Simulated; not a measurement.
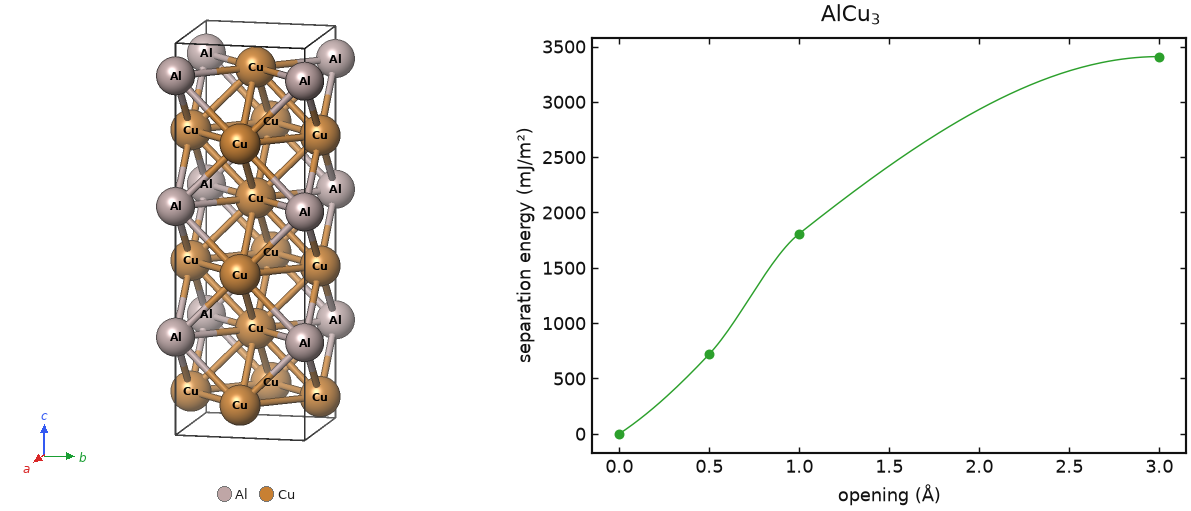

The plot gives the computed separation energy against opening for AlCu₃, space group Pm-3m (No. 221). The cell is drawn beside the plot.

The given structure:
```xyz
12
Lattice="0.0000 -3.6418 0.0000 0.0000 0.0000 -3.6418 10.9254 0.0000 0.0000" Properties=species:S:1:pos:R:3 pbc="T T T"
Al   10.0148    0.0000   -3.6418
Al    2.7312    0.0000   -3.6418
Al    6.3730    0.0000   -3.6418
Cu    0.9103   -1.8209   -3.6418
Cu    4.5521   -1.8209   -3.6418
Cu    8.1939   -1.8209   -3.6418
Cu    0.9103   -3.6418   -1.8209
Cu    4.5521   -3.6418   -1.8209
Cu    8.1939   -3.6418   -1.8209
Cu    2.7312   -1.8209   -1.8209
Cu    6.3730   -1.8209   -1.8209
Cu   10.0148   -1.8209   -1.8209
```

How it was computed, with an electronic-structure code: rigid opening of a crystal across a plane by lengthening cell vector c along the normal, one cut a cell, unrelaxed, by plane-wave density functional theory with PAW datasets, free energies less that of the undisturbed cell; scalar-relativistic. Level: r2SCAN, no spin polarisation.

- wave cutoff: 500 eV
- k mesh: 13×13×5
- occupations: Gaussian
- smearing width: 0.15 eV
- k shift: (0, 0, 0) (mesh steps)
- start: relaxed
- height of the cut: 0 (fraction of cell vector c)

From this curve and the settings, what does the calculation give for the traction at the same points?

The traction goes from −0.12 GPa at opening 0.0 Å to 1.86 GPa at 3.0 Å, not monotonically, with a high of 22.26 GPa at 0.5 Å.

```tsv
opening (Å)	traction (GPa)
0.0	-0.12
0.5	22.26
1.0	19.21
3.0	1.86
```

Cost: 4 of the runs behind this (r2SCAN single point; inputs of 12 atoms) took 2.6 to 5.9 min of wall time each, on 2 threads of Intel Xeon at 2.5 GHz (Skylake/Cascade Lake). Launch command: `dft run input.yaml --threads 2 --pin off --max-ram 5120MiB --backend cpu --events-out ev --progress --plain --runs-dir out`. The hosts were shared, and the program was a development build.
